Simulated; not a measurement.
Start from this file.

```
In Ga As
1.0
     3.90039    0.00000    0.00000
     0.00000    3.90039    0.00000
     0.00000    0.00000    5.59504
In Ga As
1 1 2
Direct
  0.50000 0.50000 0.50000
  0.00000 0.00000 0.00000
  0.00000 0.50000 0.77220
  0.50000 0.00000 0.22780
```

Q: Work out the structure from the coordinates.

A: The structure is one of InGaAs2. The lattice is primitive tetragonal and the space group P-4m2 (No. 115). With Z = 1, the cell contains 1 In, 1 Ga, 2 As. Each In atom has four As in a tetrahedral arrangement at 2.47 Å around it. Ga sits among four As in a tetrahedral arrangement at 2.33 Å. Each As atom has two In and two Ga in a distorted tetrahedral arrangement (2.47 Å to In, 2.33 Å to Ga) around it. The bonds build a three-dimensional framework.

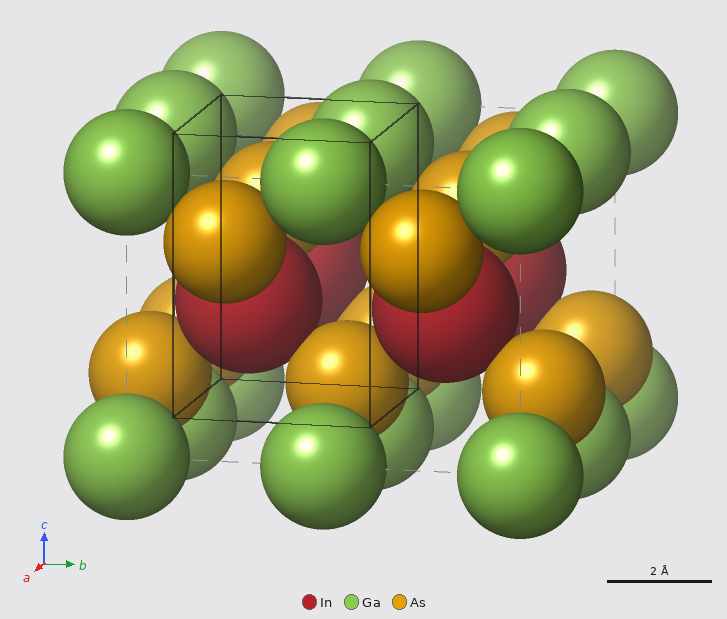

An orthographic space-filling view of the structure, slightly off an axis. The conventional unit cell (solid box) is repeated to 2×2×1 cells.

The initial geometry was a structure listed in the Materials Project. Earlier steps of the study may have refined or changed the cell and positions. A calculation with the program used it as input.

At this level of theory the cell isn't at rest (compressed, at 20 GPa), so its distances can differ from those at equilibrium, the more so the softer the solid.

Cost: the run behind this (4 atoms in its input, 2 SCF iterations) took 67 s on one thread of Arm Neoverse V1, with a peak memory of 0.56 GiB. Launch command: `dft run input.yaml --threads 1 --pin off --max-ram 2560MiB --backend cpu --events-out ev --progress --plain --runs-dir out`. The host was shared, so the time is rough. The program was a development build.
